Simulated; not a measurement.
## Run report: La₂₄ClO₃₅, single-point calculation (part 3 of 3)

The same run, continued: La₂₄ClO₃₅ (defect cell, 60 atoms in the cell); DFT PBE, scalar-relativistic, plane waves, PAW, spin-polarised; cutoff 420 eV, 2×2×2 k-mesh, Gaussian smearing of 0.05 eV, collinear spins. The structure derives from an entry of the Crystallography Open Database.

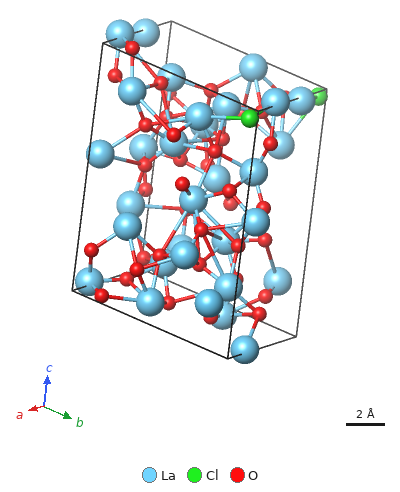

Fig. 1: The structure (ball-and-stick view of the cell of the calculation, seen slightly off an axis). An atom can appear more than once, as a periodic image.

### Output, continued
```
  k-point 7 ↓: bands = ["-20.3536", "-20.0172", "-19.8938", "-19.8648", "-19.8293", "-19.7848", "-19.7182", "-19.7067", "-19.6874", "-19.6743", ... 92 levels left out ..., "-2.4681", "-2.3302", "-2.2275", "-2.1450", "-2.0876", "-1.9692", "-1.9539", "-1.8128", "-1.7741", "-1.7330", "-1.6793", "-1.6462", "-1.5012", "-1.4477", "-1.3122", "-1.3101", "-1.1465", "-1.1234", "-1.0178", "-0.9268", "-0.8654", "-0.8326", "-0.7509", "-0.6311", "-0.5816", "-0.4765", "-0.4429", "-0.3470", "-0.1985",
      "0.0395", "3.7848", "5.2376", "5.2693", "6.4035", "6.6489", "6.6784", "6.7407", "6.8686", "6.9149", "6.9344", "7.0016", "7.0669", "7.0855", "7.1384", "7.2044", "7.2676", "7.3164", "7.3693", "7.4125", "7.4340", "7.4759", "7.4831", "7.5236", "7.5850", "7.6493", "7.6699", "7.6757", "7.7134", "7.7710", "7.8073", "7.8395", "7.8835", "7.9124", "7.9270", "8.0080", "8.0245", "8.0577", "8.1302", "8.1654",
      "8.2009", "8.2343", "8.2465", "8.2711", "8.3310", "8.3673", "8.4412", "8.4498", "8.5099", "8.5208", "8.5623", "8.6037", "8.6205", "8.6421", "8.6815", "8.6924", "8.7037", "8.7697", "8.8213", "8.8741", "8.9110", "8.9330", "8.9689", "8.9886", "9.0218", "9.0835", "9.0996", "9.1475", "9.1675", "9.2031", "9.2113", "9.2480", "9.2815", "9.2995", "9.3214", "9.4313", "9.4366", "9.5079", "9.5286", "9.5418",
      "9.6145", "9.6241", "9.6725", "9.7287", "9.7632", "9.7898", "9.8068", "9.8397", "9.9209", "9.9323", "10.0061", "10.0401", "10.0614", "10.1381", "10.2135", "10.2352", "10.2936", "10.3330", "10.4247", "10.4771", "10.5661", "10.6475", "10.6863", "10.7075", "10.9151", "11.0560", "11.1136", "11.3591", "11.7389", "12.2762", "12.6153", "12.7017", "12.7828", "12.8174", "12.8907", "12.9404", "13.0928", "13.2207", "13.3058", "13.4221",
      "13.4704", "13.5825", "13.6626", "13.7030", "13.7277", "13.7739", "13.8543", "13.9519", "13.9763", "14.0202", "14.0765", "14.0976", "14.1042", "14.2244", "14.2782", "14.3058", "14.3333", "14.3915", "14.3947", "14.4420", "14.5356", "14.5419", "14.5699", "14.6143", "14.6607", "14.6864", "14.7416", "14.8036", "14.8240", "14.8610", "14.8912", "14.9044", "14.9190", "14.9411", "14.9500", "15.0114", "15.0390", "15.0417", "15.0493", "15.0731",
      "15.0907", "15.1022", "15.1054", "15.1205", "15.1416", "15.1486", "15.1754", "15.1798", "15.1818", "15.2041", "15.2132"]
--- Löwdin populations: 60 sites ---
  site symbol       q [e]    m [muB]
     0     La     10.5359     0.0742
     1     La     10.4365    -0.0333
     2     La     10.2323     0.0046
     3     La     10.4297    -0.0834
     4     La     10.3779    -0.0634
     5     La     10.4046     0.0634
     6     La     10.4537    -0.0309
     7     La     10.1848     0.0794
     8     La     10.5345     0.0367
     9     La     10.6508     0.1280
    10     La     10.4071     0.1144
    11     La     10.2663    -0.1956
    12     La     10.4668     0.0989
    13     La     10.3305    -0.1339
    14     La     10.3242     0.0058
    15     La     10.1614    -0.0940
    16     La     10.2949     0.0331
    17     La     10.5016    -0.0483
    18     La     10.5387    -0.0058
    19     La     10.1103     0.0777
    20     La     10.6087    -0.1068
    21     La     10.4715     0.1013
    22     La     10.5507    -0.0135
    23     La     10.5243    -0.0040
    24     Cl      6.5155     0.0002
    25      O      6.4301    -0.0002
    26      O      6.4114     0.0175
    27      O      6.4588     0.0015
    28      O      6.3598     0.0095
    29      O      6.3791     0.0032
    30      O      6.3368     0.0012
    31      O      6.2726    -0.0007
    32      O      6.3275    -0.0014
    33      O      6.4122    -0.0052
    34      O      6.3788     0.0078
    35      O      6.4633    -0.0041
    36      O      6.3933    -0.0035
    37      O      6.4297    -0.0082
    38      O      6.4885    -0.0084
    39      O      6.4091     0.0026
    40      O      6.4219    -0.0072
    41      O      6.3137     0.0004
    42      O      6.4023     0.0285
    43      O      6.2850    -0.0022
    44      O      6.3285    -0.0007
    45      O      6.3320     0.0002
    46      O      6.3586    -0.0134
    47      O      6.3686     0.0007
    48      O      6.4025    -0.0005
    49      O      6.4136     0.0017
    50      O      6.4105     0.0126
    51      O      6.6097    -0.0046
    52      O      6.3690    -0.0023
    53      O      6.2720    -0.0003
    54      O      6.3573    -0.0006
    55      O      6.4382    -0.0122
    56      O      6.3631    -0.0025
    57      O      6.3281    -0.0023
    58      O      6.4155     0.0085
    59      O      6.2713    -0.0059
  spilling = 0.002650 (of n_electrons = 481.000000)
--- Bader charges: 60 sites ---
  site symbol  charge [e]  shift [e]    m [muB]
     0     La      1.4513     0.0020     0.1174
     1     La      1.7591     0.0012    -0.0277
     2     La      1.9528     0.0004     0.0029
     3     La      1.6985     0.0043    -0.0875
     4     La      1.7353     0.0007    -0.0977
     5     La      1.6480     0.0040     0.0719
     6     La      1.6939     0.0021    -0.0179
     7     La      1.8954     0.0000     0.0765
     8     La      1.6925     0.0024     0.0391
     9     La      1.4175     0.0048     0.1829
    10     La      1.7727     0.0013     0.1031
    11     La      1.6997     0.0010    -0.2533
    12     La      1.7035     0.0015     0.0935
    13     La      1.8061     0.0004    -0.1208
    14     La      1.8114     0.0019     0.0045
    15     La      1.9098     0.0014    -0.0747
    16     La      1.8416     0.0019     0.0296
    17     La      1.7443     0.0013    -0.0558
    18     La      1.6546     0.0049     0.0019
    19     La      1.9138     0.0003     0.0765
    20     La      1.6623     0.0039    -0.1029
    21     La      1.7404     0.0005     0.0790
    22     La      1.7410     0.0030    -0.0091
    23     La      1.6063     0.0017    -0.0242
    24     Cl     -0.0062     0.0004     0.0127
    25      O     -1.2522     0.0000    -0.0082
    26      O     -1.2028     0.0013     0.0088
    27      O     -1.2443     0.0008     0.0011
    28      O     -1.1372     0.0012     0.0130
    29      O     -1.1971     0.0002     0.0018
    30      O     -1.1864     0.0014    -0.0050
    31      O     -1.1725     0.0031    -0.0113
    32      O     -1.1591     0.0019    -0.0017
    33      O     -1.2328     0.0005    -0.0011
    34      O     -1.2291     0.0015     0.0058
    35      O     -1.2372     0.0006     0.0062
    36      O     -1.1996     0.0018    -0.0039
    37      O     -1.2296     0.0008    -0.0176
    38      O     -1.2645     0.0009    -0.0044
    39      O     -1.2515     0.0007    -0.0056
    40      O     -1.1995     0.0003     0.0022
    41      O     -1.1166     0.0033    -0.0012
    42      O     -1.1951     0.0004     0.0304
    43      O     -1.1210     0.0037    -0.0030
    44      O     -1.1619     0.0008    -0.0123
    45      O     -1.1885     0.0022    -0.0144
    46      O     -1.1551     0.0006    -0.0081
    47      O     -1.2115     0.0029    -0.0025
    48      O     -1.0073     0.0002    -0.0005
    49      O     -1.1891     0.0009     0.0002
    50      O     -1.2397     0.0010     0.0036
    51      O     -1.3644     0.0000    -0.0119
    52      O     -1.1856     0.0015     0.0113
    53      O     -1.0813     0.0039    -0.0016
    54      O     -1.1924     0.0009     0.0081
    55      O     -1.2360     0.0010    -0.0015
    56      O     -1.1841     0.0007     0.0061
    57      O     -1.1342     0.0036    -0.0061
    58      O     -1.0287     0.0001     0.0015
    59      O     -1.1576     0.0022     0.0133
  estimated error of the sums over rays = 5.5e-4 e
```

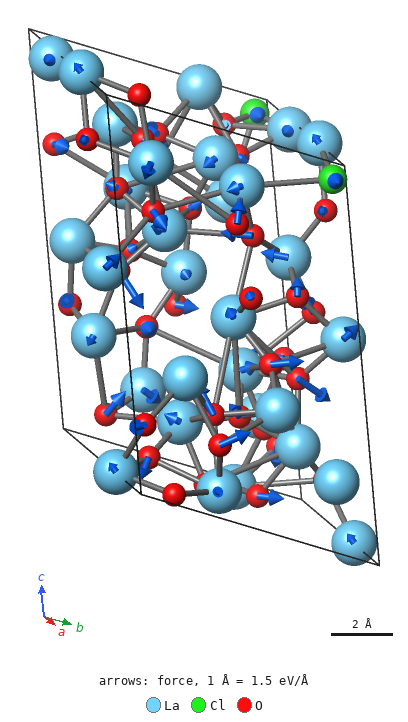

Fig. 2: Forces on the atoms as blue arrows (ball-and-stick view of the cell of the calculation, seen slightly off an axis). The largest act on O53 (2.35 eV/Å); O55 (2.34 eV/Å); O41 (2.32 eV/Å); O31 (2.13 eV/Å), among others. Atoms are counted from 1 in the order of the input and aren't labelled in the picture. The geometry is not a stationary point of this energy.

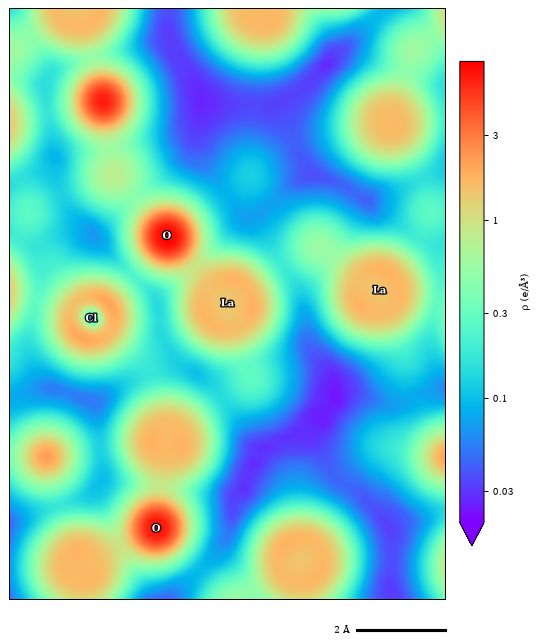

Fig. 3: Valence charge density (pseudo) on the (011̄) plane of the calculation cell. The section cuts through La, Cl and O sites. La–O (2.04 Å): ρ is about 0.99 e/Å³ halfway. Away from the nuclei the density in this plane falls to 0.02 e/Å³ at its lowest. The fields are those of the smooth PAW valence density.

The run was set up as follows.

### Input file
```yaml
crystal:
  lattice:
    - [-5.895, 3.40348, -6.12]
    - [5.895, -3.40348, -6.12]
    - [-5.895, -10.21044, 6.12]
  atoms:
    - { symbol: La, position: [0.864987533, 0.5910049596, 0.8540425785], spin: 0.5 }
    - { symbol: La, position: [0.4135867238, 0.2084127195, 0.8663431689] }
    - { symbol: La, position: [0.1169113634, 0.3252721524, 0.6814880077] }
    - { symbol: La, position: [0.5851225921, 0.8519914187, 0.6758088015] }
    - { symbol: La, position: [0.2573484278, 0.0291040525, 0.5173374112] }
    - { symbol: La, position: [0.7096040965, 0.5544138598, 0.4937931823] }
    - { symbol: La, position: [0.4068243758, 0.6622183323, 0.3307551852] }
    - { symbol: La, position: [0.921724989, 0.2577023536, 0.3233392295] }
    - { symbol: La, position: [0.5162757001, 0.344813584, 0.1627411225] }
    - { symbol: La, position: [0.0032790369, 0.8461712308, 0.1821685412] }
    - { symbol: La, position: [0.7219305139, -0.0134818564, 0.0081257274] }
    - { symbol: La, position: [0.2507505811, 0.6358970348, 0.0085272079] }
    - { symbol: La, position: [0.4998004698, 0.6022351842, 0.8658518815] }
    - { symbol: La, position: [0.931693318, 0.1877809462, 0.8514895457], spin: 0.5 }
    - { symbol: La, position: [0.5688769399, 0.3348561055, 0.6518109943] }
    - { symbol: La, position: [0.0447975481, 0.776076525, 0.7163061191] }
    - { symbol: La, position: [0.8050324713, 0.9896782946, 0.5316126856] }
    - { symbol: La, position: [0.2603225977, 0.4975008143, 0.5225438765] }
    - { symbol: La, position: [0.9451050824, 0.6374287031, 0.3145551147] }
    - { symbol: La, position: [0.3863114165, 0.0456286028, 0.303926312] }
    - { symbol: La, position: [0.1759582368, 0.3036096918, 0.1797300779] }
    - { symbol: La, position: [0.6369266758, 0.8053158858, 0.2029594137] }
    - { symbol: La, position: [0.33300662, 0.9846193613, -0.02225004] }
    - { symbol: La, position: [0.7935862413, 0.4016901815, 0.0462844589] }
    - { symbol: Cl, position: [0.9838422934, 0.9481558223, 0.9543751993], spin: 0.5 }
    - { symbol: O, position: [0.3114411481, 0.4186389391, 0.8627974704] }
    - { symbol: O, position: [0.0189985526, 0.5098265767, 0.7707066119] }
    - { symbol: O, position: [0.7668490137, 0.2300875064, 0.7113109838] }
    - { symbol: O, position: [0.2773470135, 0.2707290661, 0.5392512554] }
    - { symbol: O, position: [0.8076458216, 0.8078679951, 0.607484384] }
    - { symbol: O, position: [0.3375742024, 0.8711506174, 0.3853050717] }
    - { symbol: O, position: [1.0437852981, 0.5165072009, 0.4085329048] }
    - { symbol: O, position: [0.5737518363, 0.5850232351, 0.2285680874] }
    - { symbol: O, position: [-0.0632378019, 0.0613917258, 0.1749924627] }
    - { symbol: O, position: [0.6109431391, 0.1678767175, 0.058162357] }
    - { symbol: O, position: [0.4908482167, 0.9548590857, 0.1226869188] }
    - { symbol: O, position: [0.7226146795, -0.0120771463, 0.8403636403] }
    - { symbol: O, position: [0.3270146841, 0.7529339914, 0.8697687871] }
    - { symbol: O, position: [0.7358395147, 0.6594971636, 0.7207975894] }
    - { symbol: O, position: [0.3922346217, 0.1997285897, 0.7011114665] }
    - { symbol: O, position: [0.0288464383, 0.3421340904, 0.51281873] }
    - { symbol: O, position: [0.58735356, 0.9391798211, 0.5544799215] }
    - { symbol: O, position: [0.1482376282, 0.0290078551, 0.3402022229] }
    - { symbol: O, position: [0.8113186547, 0.6659948444, 0.4122068018] }
    - { symbol: O, position: [0.3859608931, 0.7445127348, 0.196083094] }
    - { symbol: O, position: [0.9694229113, 0.3675422287, 0.1835310277] }
    - { symbol: O, position: [0.5554715794, 0.4185614728, 0.0258857951] }
    - { symbol: O, position: [0.2507877847, 1.1109105266, 0.0961284047], spin: 0.5 }
    - { symbol: O, position: [0.0812589043, 0.7819965561, 0.912869335] }
    - { symbol: O, position: [0.6570419854, 0.2467208276, 0.8754046251] }
    - { symbol: O, position: [0.3217658747, 0.5296275529, 0.6984910283] }
    - { symbol: O, position: [1.0369655276, 1.056301597, 0.7271723922] }
    - { symbol: O, position: [0.4903084281, 0.144885431, 0.5018073022] }
    - { symbol: O, position: [0.9363977833, 0.5664936012, 0.5807516119] }
    - { symbol: O, position: [0.6351323278, 0.8321550537, 0.3773457968] }
    - { symbol: O, position: [0.22808213, 0.3262830235, 0.3501786465] }
    - { symbol: O, position: [0.7671878699, 0.4143133474, 0.2341585182] }
    - { symbol: O, position: [0.1916155903, 0.858997639, 0.141103992] }
    - { symbol: O, position: [0.9405092419, 0.1602340493, 0.018061115], spin: 0.5 }
    - { symbol: O, position: [0.4906509688, 0.6602462934, 0.0294929202] }
magnetization:
  spin_polarized: true
basis:
  ecutwfc: 420
  fft_grid_basis: typed
kpoints:
  mp_grid: { grid: [2, 2, 2] }
hamiltonian:
  xc: pbe
  pseudopotentials: { kind: paw }
scf:
  occupations: { method: gaussian, width: 0.05 }
output:
  forces: true
  stress: false
  eigenvalues: true
  bader: true
  write_density: true
  volumetric_format: npy
  populations: true
```

Run as:
```bash
dft run input.yaml --threads 8 --pin off --max-ram 16384MiB --backend cpu --events-out ev --progress --plain --runs-dir out
```

### Results in brief

| quantity | value |
| --- | --- |
| outcome | converged |
| electrons treated | 481 |
| free energy | −170990.1390 eV |
| Fermi energy | 12.188 eV |
| gap on the k-point mesh | none (metallic) |
| net moment of the cell | 0.01 μB |
| integrated absolute moment | 2.61 μB |
| largest force (length of the vector) | 2.349 eV/Å |
| hardware | 8 threads of Arm Neoverse N1, 98 GiB of memory available, shared host |
| wall time | 9.1 min (CPU time 71 min) |
| peak memory | 13 GiB |

### Notes

The program warns: starting moments were lost or changed.
